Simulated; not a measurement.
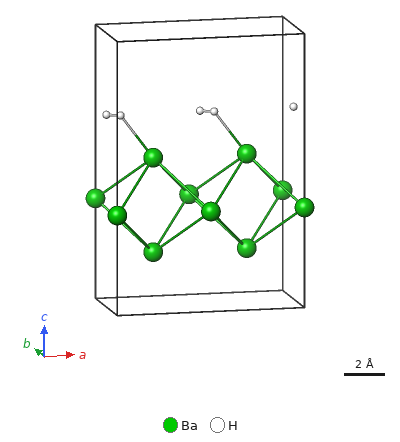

The starting structure (ball-and-stick view of the 2 × 1 repeat of the cell, with the vacuum cut short, seen slightly off an axis). An atom can appear more than once, as a periodic image. Near neighbours in the periodic cell (some may lie outside the picture): Ba has 4 Ba at 4.26 Å; Ba has 8 Ba at 4.26 Å; Ba has 4 Ba at 4.26 Å and 1 H at 2.97 Å; H has 1 H at 0.75 Å; H has 1 Ba at 2.97 Å and 1 H at 0.75 Å.

## Geometry relaxation, with input and output: Ba3H2 (part 1 of 2)

Ba3H2 (slab, 5 atoms in the cell), computed with DFT PBE+D3(BJ), scalar-relativistic, plane waves, PAW, no spin polarisation.

The structure derives from an entry of the Crystallography Open Database. The input holds or restrains some coordinates. It belongs to a series of runs on one base structure; here: H2 put at a bridge Ba-Ba site.

**Log**
```
Engine: dft, aarch64-unknown-linux-gnu
Pseudopotentials: kind: paw
Pseudopotential: Ba, paw, valence charge 10, recommended cutoff 420 eV (normal), Ba.paw
Pseudopotential: H, paw, valence charge 1, recommended cutoff 420 eV (normal), H.paw
Functional definition: PBE
  parameter kappa = 0.804
  parameter beta = 0.06672455060314922
  exchange = pbe_x(kappa = kappa, mu = beta*pi^2/3)
  correlation = pbe_c(beta = beta)
Crystal: 5 atoms, lattice volume = 578.031 Å³
Basis set: ecut = 420 eV, 11307 PW (Γ), exchange–correlation on 72×72×320 points (8 copies of the dense FFT grid, shifted against one another)
Bands: 21, of which v1, the nominal top of the filled ones, is band 16 counted from 1 (15 counted from 0)
Symmetry: 1 space group operations
Space group: P1 (ITA 1), of the structure as read, at distance tolerance 8.3e-5 Å
k-points: 20 of 36 (time reversal used)
Non-local potential: Ba, projectors of the file, l = 0: 3, l = 1: 2, l = 2: 2, l = 3: 2
Non-local potential: H, projectors of the file, l = 0: 2, l = 1: 1
PAW form: soft (Blöchl's): semilocal exchange-correlation on the pseudo side does not see the compensation charge
PAW one-centre angular grid: Ba, 194 points (default); XC on 64 Gauss nodes
PAW one-centre angular grid: H, 110 points (default); XC on 64 Gauss nodes
Initial density: superposition of atomic densities (neutral atoms: chi_scale 0, normalization atom), corrected by the library's trained network
Initial wavefunctions: pseudopotential atomic-orbital guess
Functional: x = pbe(κ = 0.804, μ = 0.2195149727645171), c = pbe(β = 0.06672455060314922)
SCF iter   1: F=—  HF=-17879.820177 eV  |F-HF|=—  |Δ(HF+E_count)|=         —  Δρ=2.73e-3  dr2=5.28e-1  ethr=1.77e-3  p=-0.112 e·Å  D=-3.49e-2 V/Å  ΔV_dip=0.84 eV  dr2_dipole=8.23e-2  V_vac-E_F(+/−)=3.09/2.25 eV  ⟨swp⟩=13.6  Hψ=3685  notcnv=0
efield: sawtooth ramp at fractional position 0.9871 (placed from the atoms, in the widest stretch of the axis that holds none; the zero of the levels goes with the place), width 0.0400; the density the first Hamiltonian is built on has a dipole p = -0.112 e·Å; the dipole correction subtracts the counter field D = -3.49e-2 V/Å, which shifts the + side's vacuum level by +0.84 eV against the − side's; the planar-averaged density in the ramp window peaks in size at 2.2e-5 e/Å³
preconditioner: auto → LDOS  [insulator: Δε(μ)=0.168 eV  Ē_g=1.407 eV  σ=0.100 eV  W_gap=0.76  n_scr=48 (ndim 8)  ℏωp=3.8 eV  f_vac=0.553  D(μ)=2.58/eV (n_scr^D=6)  ε∞_Penn≈8.2  β→1.0]
SCF iter   2: F=—  HF=-17879.804527 eV  |F-HF|=—  |Δ(HF+E_count)|=   1.57e-2  Δρ=3.09e-3  dr2=1.62e0  ethr=1.65e-3  p=0.117 e·Å  D=3.66e-2 V/Å  ΔV_dip=-0.87 eV  dr2_dipole=6.13e-1  V_vac-E_F(+/−)=1.48/2.35 eV  ⟨swp⟩=4.3  Hψ=884  notcnv=0  recentre
SCF iter   3: F=—  HF=-17879.719479 eV  |F-HF|=—  |Δ(HF+E_count)|=   8.50e-2  Δρ=1.06e-3  dr2=9.31e-2  ethr=1.65e-3  p=-0.033 e·Å  D=-1.04e-2 V/Å  ΔV_dip=0.25 eV  dr2_dipole=2.37e-2  V_vac-E_F(+/−)=2.52/2.27 eV  ⟨swp⟩=3.8  Hψ=778  notcnv=0  defer=1
SCF iter   4: F=—  HF=-17879.706854 eV  |F-HF|=—  |Δ(HF+E_count)|=   1.26e-2  Δρ=3.57e-4  dr2=9.48e-3  ethr=2.91e-4  p=0.034 e·Å  D=1.05e-2 V/Å  ΔV_dip=-0.25 eV  dr2_dipole=3.66e-3  V_vac-E_F(+/−)=2.08/2.34 eV  ⟨swp⟩=2.8  Hψ=648  notcnv=0  defer=1
SCF iter   5: F=—  HF=-17879.707362 eV  |F-HF|=—  |Δ(HF+E_count)|=   5.08e-4  Δρ=2.27e-4  dr2=6.22e-3  ethr=2.96e-5  p=0.037 e·Å  D=1.15e-2 V/Å  ΔV_dip=-0.27 eV  dr2_dipole=2.38e-3  V_vac-E_F(+/−)=2.06/2.33 eV  ⟨swp⟩=1.2  Hψ=497  notcnv=0
SCF iter   6: F=—  HF=-17879.706947 eV  |F-HF|=—  |Δ(HF+E_count)|=   4.16e-4  Δρ=7.80e-5  dr2=8.59e-4  ethr=1.94e-5  p=0.031 e·Å  D=9.81e-3 V/Å  ΔV_dip=-0.23 eV  dr2_dipole=3.88e-4  V_vac-E_F(+/−)=2.10/2.33 eV  ⟨swp⟩=1.1  Hψ=429  notcnv=0
SCF iter   7: F=—  HF=-17879.706896 eV  |F-HF|=—  |Δ(HF+E_count)|=   5.04e-5  Δρ=2.33e-5  dr2=5.06e-5  ethr=2.68e-6  p=0.026 e·Å  D=8.16e-3 V/Å  ΔV_dip=-0.20 eV  dr2_dipole=1.74e-5  V_vac-E_F(+/−)=2.13/2.32 eV  ⟨swp⟩=2.0  Hψ=466  notcnv=0
SCF iter   8: F=-17879.706893 eV  HF=-17879.706897 eV  |F-HF|=4.76e-6  |Δ(HF+E_count)|=   1.38e-6  Δρ=1.07e-5  dr2=4.72e-6  ethr=7.03e-8  p=0.026 e·Å  D=8.25e-3 V/Å  ΔV_dip=-0.20 eV  dr2_dipole=1.10e-6  V_vac-E_F(+/−)=2.13/2.33 eV  ⟨swp⟩=18.6  Hψ=4836  notcnv=0
SCF 1 converged in 8 iterations: F = -17879.706893 eV  dr2 = 4.72e-6
  greatest PAW one-centre occupation: 0.959 electrons in one spin orbital (limit 2), on the Ba atom at site 0 (counted from 0), in its partial waves of l = 0
relax step   1: F+E_penalty+E_count = -17879.70689270 eV  Δ(F+E_penalty+E_count) = +0.000e0 eV  max|allowed force component| = 2.055e-1 eV/Å  Δτ_max = 0.0000 Å  (8 SCF iters, dr2 threshold 2.25e-5 eV, accepted)
Initial density: handed on by an earlier stage of this run
Initial wavefunctions: those handed on with the density
iter 1 solved again at ethr=2.02e-4 eV; its pass at ethr=3.10e-3 eV (dr2=6.48e-2 eV) is discarded
SCF iter   1: F=—  HF=-17879.748297 eV  |F-HF|=—  |Δ(HF+E_count)|=         —  Δρ=4.75e-3  dr2=6.79e-2  ethr=2.02e-4  p=0.026 e·Å  D=8.25e-3 V/Å  ΔV_dip=-0.20 eV  dr2_dipole=1.25e-4  V_vac-E_F(+/−)=2.13/2.32 eV  ⟨swp⟩=1.0  Hψ=1807  notcnv=0
efield: sawtooth ramp at fractional position 0.9871 (handed on by an earlier solve), width 0.0400; the density the first Hamiltonian is built on has a dipole p = 0.026 e·Å; the dipole correction subtracts the counter field D = 8.25e-3 V/Å, which shifts the + side's vacuum level by -0.20 eV against the − side's; the planar-averaged density in the ramp window peaks in size at 2.3e-6 e/Å³
preconditioner: auto → LDOS  [insulator: Δε(μ)=0.107 eV  Ē_g=1.342 eV  σ=0.100 eV  W_gap=0.54  n_scr=48 (ndim 8)  ℏωp=3.8 eV  f_vac=0.544  D(μ)=4.35/eV (n_scr^D=8)  ε∞_Penn≈8.9  β→1.0]
SCF iter   2: F=—  HF=-17879.736691 eV  |F-HF|=—  |Δ(HF+E_count)|=   1.16e-2  Δρ=9.66e-4  dr2=5.15e-3  ethr=2.02e-4  p=0.020 e·Å  D=6.34e-3 V/Å  ΔV_dip=-0.15 eV  dr2_dipole=2.55e-5  V_vac-E_F(+/−)=2.18/2.33 eV  ⟨swp⟩=2.0  Hψ=573  notcnv=0
SCF iter   3: F=—  HF=-17879.735920 eV  |F-HF|=—  |Δ(HF+E_count)|=   7.71e-4  Δρ=1.14e-4  dr2=1.06e-4  ethr=1.61e-5  p=0.024 e·Å  D=7.61e-3 V/Å  ΔV_dip=-0.18 eV  dr2_dipole=3.97e-6  V_vac-E_F(+/−)=2.15/2.33 eV  ⟨swp⟩=2.0  Hψ=491  notcnv=0
SCF iter   4: F=—  HF=-17879.735955 eV  |F-HF|=—  |Δ(HF+E_count)|=   3.51e-5  Δρ=2.55e-5  dr2=2.13e-5  ethr=3.32e-7  p=0.025 e·Å  D=7.84e-3 V/Å  ΔV_dip=-0.19 eV  dr2_dipole=4.17e-6  V_vac-E_F(+/−)=2.14/2.33 eV  ⟨swp⟩=2.0  Hψ=491  notcnv=0
SCF iter   5: F=-17879.735960 eV  HF=-17879.735960 eV  |F-HF|=2.07e-9  |Δ(HF+E_count)|=   4.47e-6  Δρ=1.02e-5  dr2=1.67e-6  ethr=8.25e-9  p=0.025 e·Å  D=7.85e-3 V/Å  ΔV_dip=-0.19 eV  dr2_dipole=3.18e-10  V_vac-E_F(+/−)=2.14/2.33 eV  ⟨swp⟩=14.0  Hψ=3914  notcnv=0
SCF 2 converged in 5 iterations: F = -17879.735960 eV  dr2 = 1.67e-6
relax step   2: F+E_penalty+E_count = -17879.73595975 eV  Δ(F+E_penalty+E_count) = -2.907e-2 eV  max|allowed force component| = 1.976e-1 eV/Å  Δτ_max = 0.1486 Å  (5 SCF iters, dr2 threshold 2.64e-6 eV, accepted)
[... from here on the SCF iterations and repeated set-up lines of each step are left out, up to the last step ...]
SCF 3 converged in 6 iterations: F = -17879.751066 eV  dr2 = 5.87e-7
relax step   3: F+E_penalty+E_count = -17879.75106631 eV  Δ(F+E_penalty+E_count) = -1.511e-2 eV  max|allowed force component| = 7.451e-1 eV/Å  Δτ_max = 0.1941 Å  (6 SCF iters, dr2 threshold 2.44e-6 eV, accepted)
SCF 4 converged in 4 iterations: F = -17879.782855 eV  dr2 = 8.62e-5
relax step   4: F+E_penalty+E_count = -17879.78285461 eV  Δ(F+E_penalty+E_count) = -3.179e-2 eV  max|allowed force component| = 3.554e-1 eV/Å  Δτ_max = 0.1928 Å  (4 SCF iters, dr2 threshold 1.00e-4 eV, accepted)
SCF 5 converged in 5 iterations: F = -17879.796479 eV  dr2 = 5.92e-6
relax step   5: F+E_penalty+E_count = -17879.79647913 eV  Δ(F+E_penalty+E_count) = -1.362e-2 eV  max|allowed force component| = 6.374e-2 eV/Å  Δτ_max = 0.1950 Å  (5 SCF iters, dr2 threshold 2.87e-5 eV, accepted)
SCF 6 converged in 7 iterations: F = -17879.802951 eV  dr2 = 3.88e-8
relax step   6: F+E_penalty+E_count = -17879.80295054 eV  Δ(F+E_penalty+E_count) = -6.471e-3 eV  max|allowed force component| = 5.871e-2 eV/Å  Δτ_max = 0.1923 Å  (7 SCF iters, accepted)
SCF 7 converged in 7 iterations: F = -17879.807750 eV  dr2 = 1.64e-8
relax step   7: F+E_penalty+E_count = -17879.80774987 eV  Δ(F+E_penalty+E_count) = -4.799e-3 eV  max|allowed force component| = 7.459e-2 eV/Å  Δτ_max = 0.1945 Å  (7 SCF iters, accepted)
SCF 8 converged in 5 iterations: F = -17879.811100 eV  dr2 = 1.50e-6
relax step   8: F+E_penalty+E_count = -17879.81109973 eV  Δ(F+E_penalty+E_count) = -3.350e-3 eV  max|allowed force component| = 1.133e-1 eV/Å  Δτ_max = 0.1950 Å  (5 SCF iters, dr2 threshold 4.72e-6 eV, accepted)
SCF 9 converged in 5 iterations: F = -17879.813818 eV  dr2 = 1.53e-6
relax step   9: F+E_penalty+E_count = -17879.81381802 eV  Δ(F+E_penalty+E_count) = -2.718e-3 eV  max|allowed force component| = 5.226e-2 eV/Å  Δτ_max = 0.1938 Å  (5 SCF iters, dr2 threshold 1.28e-5 eV, accepted)
SCF 10 converged in 7 iterations: F = -17879.815220 eV  dr2 = 9.92e-9
relax step  10: F+E_penalty+E_count = -17879.81521992 eV  Δ(F+E_penalty+E_count) = -1.402e-3 eV  max|allowed force component| = 9.533e-2 eV/Å  Δτ_max = 0.1939 Å  (7 SCF iters, accepted)
SCF 11 converged in 4 iterations: F = -17879.815725 eV  dr2 = 1.49e-6
relax step  11: F+E_penalty+E_count = -17879.81572518 eV  Δ(F+E_penalty+E_count) = -5.053e-4 eV  max|allowed force component| = 1.177e-1 eV/Å  Δτ_max = 0.0782 Å  (4 SCF iters, dr2 threshold 1.93e-6 eV, accepted)
SCF 12 converged in 4 iterations: F = -17879.816227 eV  dr2 = 4.51e-7
relax step  12: F+E_penalty+E_count = -17879.81622651 eV  Δ(F+E_penalty+E_count) = -5.013e-4 eV  max|allowed force component| = 8.156e-2 eV/Å  Δτ_max = 0.0439 Å  (4 SCF iters, dr2 threshold 1.39e-5 eV, accepted)
SCF 13 converged in 4 iterations: F = -17879.816661 eV  dr2 = 4.05e-7
relax step  13: F+E_penalty+E_count = -17879.81666089 eV  Δ(F+E_penalty+E_count) = -4.344e-4 eV  max|allowed force component| = 5.445e-2 eV/Å  Δτ_max = 0.0601 Å  (4 SCF iters, dr2 threshold 3.19e-6 eV, accepted)
SCF 14 converged in 5 iterations: F = -17879.817123 eV  dr2 = 8.04e-8
relax step  14: F+E_penalty+E_count = -17879.81712320 eV  Δ(F+E_penalty+E_count) = -4.623e-4 eV  max|allowed force component| = 6.152e-2 eV/Å  Δτ_max = 0.1035 Å  (5 SCF iters, dr2 threshold 1.32e-6 eV, accepted)
SCF 15 converged in 5 iterations: F = -17879.817136 eV  dr2 = 9.86e-8
relax step  15: F+E_penalty+E_count = -17879.81713577 eV  Δ(F+E_penalty+E_count) = -1.258e-5 eV  max|allowed force component| = 1.629e-1 eV/Å  Δτ_max = 0.1349 Å  (5 SCF iters, dr2 threshold 1.69e-6 eV, accepted)
SCF 16 converged in 4 iterations: F = -17879.817571 eV  dr2 = 1.19e-7
relax step  16: F+E_penalty+E_count = -17879.81757096 eV  Δ(F+E_penalty+E_count) = -4.352e-4 eV  max|allowed force component| = 4.484e-2 eV/Å  Δτ_max = 0.0284 Å  (4 SCF iters, dr2 threshold 2.65e-5 eV, accepted)
SCF 17 converged in 5 iterations: F = -17879.817706 eV  dr2 = 8.62e-9
relax step  17: F+E_penalty+E_count = -17879.81770610 eV  Δ(F+E_penalty+E_count) = -1.351e-4 eV  max|allowed force component| = 2.156e-2 eV/Å  Δτ_max = 0.0306 Å  (5 SCF iters, accepted)
SCF 18 converged in 6 iterations: F = -17879.818279 eV  dr2 = 2.07e-8
relax step  18: F+E_penalty+E_count = -17879.81827918 eV  Δ(F+E_penalty+E_count) = -5.731e-4 eV  max|allowed force component| = 4.129e-3 eV/Å  Δτ_max = 0.1519 Å  (6 SCF iters, accepted)
SCF 19 converged in 6 iterations: F = -17879.818995 eV  dr2 = 3.29e-8
relax step  19: F+E_penalty+E_count = -17879.81899502 eV  Δ(F+E_penalty+E_count) = -7.158e-4 eV  max|allowed force component| = 3.602e-2 eV/Å  Δτ_max = 0.1818 Å  (6 SCF iters, accepted)
SCF 20 converged in 6 iterations: F = -17879.819723 eV  dr2 = 3.75e-8
relax step  20: F+E_penalty+E_count = -17879.81972338 eV  Δ(F+E_penalty+E_count) = -7.284e-4 eV  max|allowed force component| = 1.336e-1 eV/Å  Δτ_max = 0.1993 Å  (6 SCF iters, accepted)
SCF 21 converged in 4 iterations: F = -17879.820263 eV  dr2 = 4.15e-6
relax step  21: F+E_penalty+E_count = -17879.82026316 eV  Δ(F+E_penalty+E_count) = -5.398e-4 eV  max|allowed force component| = 1.844e-1 eV/Å  Δτ_max = 0.1614 Å  (4 SCF iters, dr2 threshold 1.78e-5 eV, accepted)
SCF 22 converged in 4 iterations: F = -17879.820956 eV  dr2 = 3.28e-7
relax step  22: F+E_penalty+E_count = -17879.82095586 eV  Δ(F+E_penalty+E_count) = -6.927e-4 eV  max|allowed force component| = 1.057e-1 eV/Å  Δτ_max = 0.0464 Å  (4 SCF iters, dr2 threshold 3.40e-5 eV, accepted)
SCF 23 converged in 5 iterations: F = -17879.822284 eV  dr2 = 2.56e-7
relax step  23: F+E_penalty+E_count = -17879.82228429 eV  Δ(F+E_penalty+E_count) = -1.328e-3 eV  max|allowed force component| = 5.065e-2 eV/Å  Δτ_max = 0.1952 Å  (5 SCF iters, dr2 threshold 3.68e-6 eV, accepted)
SCF 24 converged in 6 iterations: F = -17879.823361 eV  dr2 = 5.75e-8
relax step  24: F+E_penalty+E_count = -17879.82336082 eV  Δ(F+E_penalty+E_count) = -1.077e-3 eV  max|allowed force component| = 1.654e-2 eV/Å  Δτ_max = 0.1930 Å  (6 SCF iters, accepted)
SCF 25 converged in 6 iterations: F = -17879.824262 eV  dr2 = 7.40e-8
relax step  25: F+E_penalty+E_count = -17879.82426151 eV  Δ(F+E_penalty+E_count) = -9.007e-4 eV  max|allowed force component| = 4.553e-2 eV/Å  Δτ_max = 0.1968 Å  (6 SCF iters, accepted)
iter 1 solved again at ethr=5.47e-4 eV; its pass at ethr=3.10e-3 eV (dr2=1.75e-1 eV) is discarded
SCF iter   1: F=—  HF=-17879.861828 eV  |F-HF|=—  |Δ(HF+E_count)|=         —  Δρ=7.50e-3  dr2=1.76e-1  ethr=5.47e-4  p=0.018 e·Å  D=5.69e-3 V/Å  ΔV_dip=-0.14 eV  dr2_dipole=8.11e-5  V_vac-E_F(+/−)=2.20/2.34 eV  ⟨swp⟩=1.0  Hψ=1766  notcnv=0
efield: sawtooth ramp at fractional position 0.9871 (handed on by an earlier solve), width 0.0400; the density the first Hamiltonian is built on has a dipole p = 0.018 e·Å; the dipole correction subtracts the counter field D = 5.69e-3 V/Å, which shifts the + side's vacuum level by -0.14 eV against the − side's; the planar-averaged density in the ramp window peaks in size at 2.0e-6 e/Å³
preconditioner: auto → LDOS  [metal: Δε(μ)=0.084 eV  Ē_g=1.399 eV  σ=0.100 eV  W_gap=0.44  n_scr=48 (ndim 8)  ℏωp=3.8 eV  f_vac=0.527  D(μ)=3.77/eV (n_scr^D=8)  β→1.0]
SCF iter   2: F=—  HF=-17879.833513 eV  |F-HF|=—  |Δ(HF+E_count)|=   2.83e-2  Δρ=2.04e-3  dr2=2.40e-2  ethr=5.47e-4  p=0.035 e·Å  D=1.09e-2 V/Å  ΔV_dip=-0.26 eV  dr2_dipole=1.15e-5  V_vac-E_F(+/−)=2.07/2.33 eV  ⟨swp⟩=2.0  Hψ=493  notcnv=0
SCF iter   3: F=—  HF=-17879.825037 eV  |F-HF|=—  |Δ(HF+E_count)|=   8.48e-3  Δρ=2.99e-4  dr2=4.40e-4  ethr=7.49e-5  p=0.017 e·Å  D=5.20e-3 V/Å  ΔV_dip=-0.12 eV  dr2_dipole=8.26e-7  V_vac-E_F(+/−)=2.21/2.33 eV  ⟨swp⟩=2.0  Hψ=520  notcnv=0
SCF iter   4: F=—  HF=-17879.824947 eV  |F-HF|=—  |Δ(HF+E_count)|=   8.99e-5  Δρ=3.33e-5  dr2=5.52e-6  ethr=1.37e-6  p=0.019 e·Å  D=5.88e-3 V/Å  ΔV_dip=-0.14 eV  dr2_dipole=4.82e-8  V_vac-E_F(+/−)=2.19/2.33 eV  ⟨swp⟩=2.0  Hψ=479  notcnv=0
SCF iter   5: F=—  HF=-17879.824979 eV  |F-HF|=—  |Δ(HF+E_count)|=   3.18e-5  Δρ=5.04e-6  dr2=3.27e-7  ethr=1.73e-8  p=0.019 e·Å  D=5.83e-3 V/Å  ΔV_dip=-0.14 eV  dr2_dipole=5.59e-9  V_vac-E_F(+/−)=2.19/2.33 eV  ⟨swp⟩=2.1  Hψ=511  notcnv=0
SCF iter   6: F=-17879.824979 eV  HF=-17879.824979 eV  |F-HF|=3.64e-8  |Δ(HF+E_count)|=   1.92e-7  Δρ=1.89e-6  dr2=7.88e-8  ethr=3.13e-10  p=0.019 e·Å  D=5.84e-3 V/Å  ΔV_dip=-0.14 eV  dr2_dipole=1.76e-8  V_vac-E_F(+/−)=2.19/2.33 eV  ⟨swp⟩=15.9  Hψ=3476  notcnv=0
SCF 26 converged in 6 iterations: F = -17879.824979 eV  dr2 = 7.88e-8
relax step  26: F+E_penalty+E_count = -17879.82497885 eV  Δ(F+E_penalty+E_count) = -7.173e-4 eV  max|allowed force component| = 1.332e-2 eV/Å  Δτ_max = 0.1922 Å  (6 SCF iters, accepted)
```

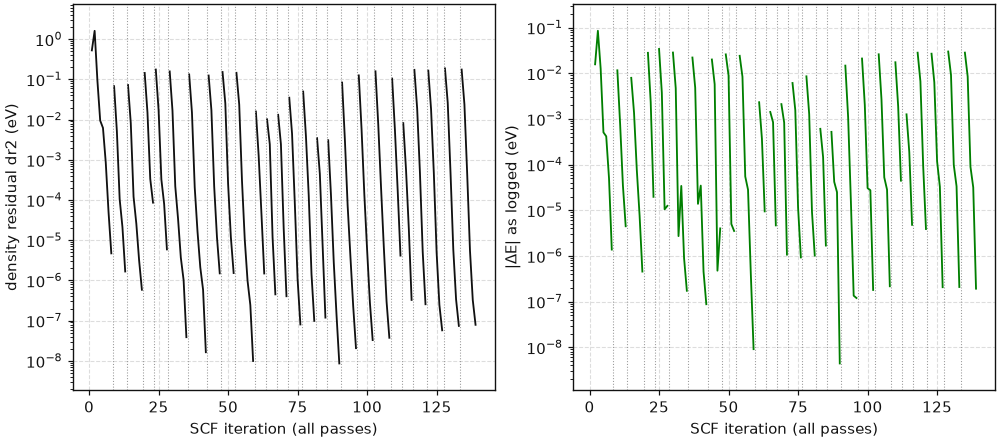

Convergence of the self-consistent field: density residual dr2 and size of the energy change against the SCF iteration. The dotted lines part the SCF passes of the relaxation: geometry steps, rejected trials and re-solves on a re-selected basis. The 26 passes take 4 to 8 iterations each, 139 in all.

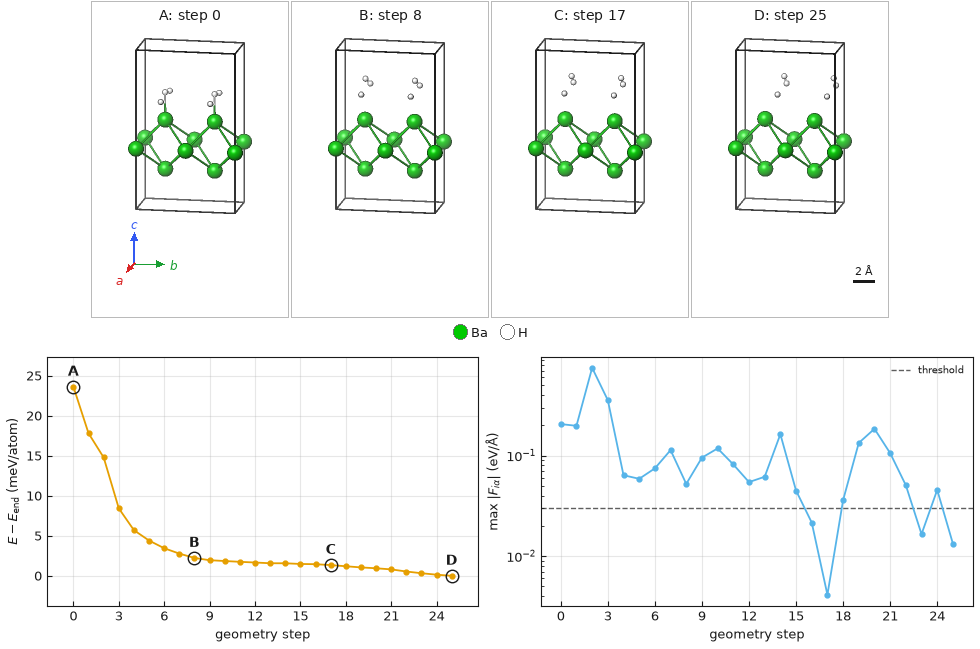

Frames of the restrained relaxation (ball-and-stick view of the 1 × 2 repeat of the cell, with the vacuum cut short, seen slightly off an axis) above the curves, on which the letters mark them (the first geometry is step 0 here and step 1 in the log).

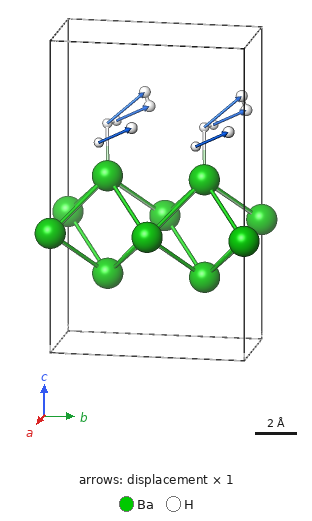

Start (faint) and end (solid) with the displacements as blue arrows, at true length (ball-and-stick view of the 1 × 2 repeat of the cell, with the vacuum cut short, seen slightly off an axis). The energy falls by 23.6 meV per atom in 25 geometry steps. The largest force component goes from 0.21 to 0.013 eV/Å. The largest move is that of H5, 2.45 Å. Largest moves by element: H 2.45 Å, Ba 0.08 Å. The cell doesn't change. Among the contacts that change: Ba3–H5 2.969 → 4.711 Å, Ba1–Ba2 4.258 → 4.290 Å, Ba2–Ba3 4.258 → 4.273 Å, H4–H5 0.750 → 0.755 Å. (Atoms are counted from 1 in the order of the input.)

Timing: the PBE+D3(BJ) relaxation behind this (5 atoms in its input) took 11 min of wall time on one thread of Arm Neoverse V2, with a peak memory of 0.65 GiB. Launch command: `dft run input.yaml --threads 1 --pin off --max-ram 2560MiB --backend cpu --events-out ev --progress --plain --runs-dir out`. The host was shared, so the time is rough. The program was a development build.
